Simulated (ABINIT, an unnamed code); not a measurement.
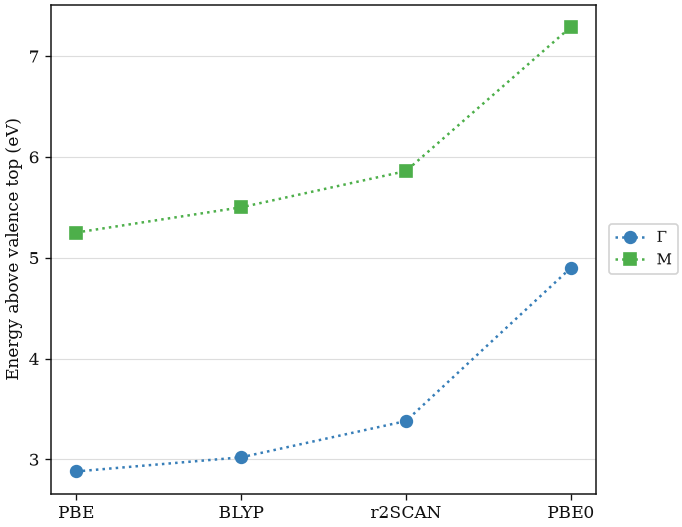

Lowest conduction level at each named k point, counted from the valence-band top at Γ, by several methods on one cell of AlGaN2, space group P3m1 (No. 156), 4 atoms in the cell; a = 3.145 Å, c = 5.097 Å (hexagonal axes). All runs are without spin-orbit coupling and carry no moments. The cell is at 5 GPa in PBE.

```csv
method,program,Γ (eV),M (eV)
PBE,unnamed code,2.88,5.25
BLYP,ABINIT,3.02,5.50
r2SCAN,unnamed code,3.38,5.86
PBE0,unnamed code,4.90,7.29
```

### Estimate the HSE06 values. It was run as: HSE06, unnamed-code PAW, 6×6×4 k mesh, 420 eV cutoff, Fermi-Dirac smearing of 0.05 eV (unnamed code).

HSE06 screens off the long-range part of PBE0's exact exchange, so it lies between PBE and PBE0, here 0.71 eV under PBE0 at Γ. HSE06 gives 4.19 eV at Γ and 6.55 eV at M, which is +1.31 eV from PBE at Γ.

### Does HSE06 shift these levels rigidly from PBE?

The shifts are +1.31 eV at Γ and +1.30 eV at M: a spread of 0.01 eV on a mean of 1.31 eV, so one shift describes them well.

### How do the methods rank at Γ?

From low to high: PBE 2.88, BLYP 3.02, r2SCAN 3.38, HSE06 4.19, PBE0 4.90 eV.

Settings. PBE: unnamed-code PAW, 10×10×5 k mesh, 420 eV cutoff, Fermi-Dirac smearing of 0.05 eV (unnamed code). BLYP: PseudoDojo NC SR PBE v0.5 stringent, 8×8×4 k mesh, 1442 eV cutoff, Fermi-Dirac smearing of 0.05 eV (ABINIT 10.8.3 (patched build)). r2SCAN: unnamed-code PAW, 10×10×5 k mesh, 500 eV cutoff, Fermi-Dirac smearing of 0.05 eV (unnamed code). PBE0: unnamed-code PAW, 6×6×4 k mesh, 420 eV cutoff, Fermi-Dirac smearing of 0.05 eV (unnamed code).

These are five of the 8 methods that were run on this cell. The runs come from different programs and meshes, which adds differences of its own. The cell comes from a database of computed structures, and whether it is the stable form of this composition wasn't checked. LDA, GGA and most meta-GGA functionals understate gaps. r2SCAN, HSE06 and PBE0: the PAW data sets were made with another functional. HSE06 and PBE0: the k mesh is thin for exact exchange. BLYP: the potentials were made for another functional.

Wall-clock times with 4 atoms in the input: PBE band structure in the unnamed code, 6.5 s on one thread; r2SCAN band structure in the unnamed code, 19 s on 2 threads; PBE0 band structure in the unnamed code, 39 s on one NVIDIA H100 GPU, with 2 threads; HSE06 band structure in the unnamed code, 47 s on one NVIDIA H100 GPU, with 2 threads. They ran on 1 to 2 threads of various AMD EPYC, Arm Neoverse and Intel Xeon processors, plus one NVIDIA H100 GPU for 2 of the runs. This isn't a like-for-like benchmark. The hosts were shared, and the unnamed code was a development build.
